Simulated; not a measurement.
# LiAlO2: the cost of one run

Program: an electronic-structure code. Level of theory: DFT LDA, scalar-relativistic, plane waves, PAW. These are calculated values, not measurements.

## (1) The starting structure

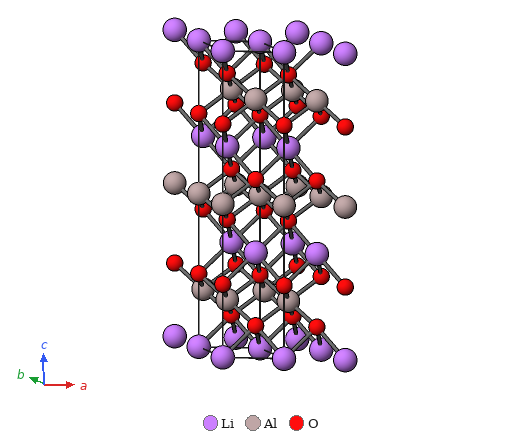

The starting structure, seen slightly off an axis (lithium purple, aluminium light grey, oxygen red). 2×2×1 cells are drawn. Atoms on the faces are drawn again on the opposite ones. The cell drawn here is the conventional one.

As a file:

```cif
data_structure
_symmetry_space_group_name_H-M 'R-3m:H'
_symmetry_Int_Tables_number 166
_cell_length_a 2.7932
_cell_length_b 2.7932
_cell_length_c 14.1170
_cell_angle_alpha 90.000
_cell_angle_beta 90.000
_cell_angle_gamma 120.000
_cell_volume 95.39
loop_
_atom_site_label
_atom_site_type_symbol
_atom_site_symmetry_multiplicity
_atom_site_Wyckoff_symbol
_atom_site_fract_x
_atom_site_fract_y
_atom_site_fract_z
_atom_site_occupancy
Li1 Li 3 a 0.00000 0.00000 0.00000 1
Al1 Al 3 b 0.66667 0.33333 0.83333 1
O1 O 6 c 0.33333 0.66667 0.90527 1
```

The structure comes from the Materials Project (structure only).

## (2) A first look at the start

Contents of input.yaml:

```yaml
crystal:
  lattice:
    - [1.3966158926, 0.8063365616, 4.7056699068]
    - [-1.3966158926, 0.8063365616, 4.7056699068]
    - [0.0, -1.6126731231, 4.7056699068]
  atoms:
    - { symbol: Li, position: [0.0, 0.0, 0.0] }
    - { symbol: Al, position: [0.5, 0.5, 0.5] }
    - { symbol: O, position: [0.23860672, 0.23860672, 0.23860672] }
    - { symbol: O, position: [0.76139328, 0.76139328, 0.76139328] }
basis:
  ecutwfc: 420
kpoints:
  mp_grid: { grid: [9, 9, 9] }
hamiltonian:
  xc: lda
scf:
  occupations: { method: gaussian, width: 0.1 }
output:
  forces: true
  stress: true
  eigenvalues: true
```

What time and memory should one allow on 1 thread of an Arm CPU, shared host?

About 2.3 s, with a peak of 0.3 GiB.
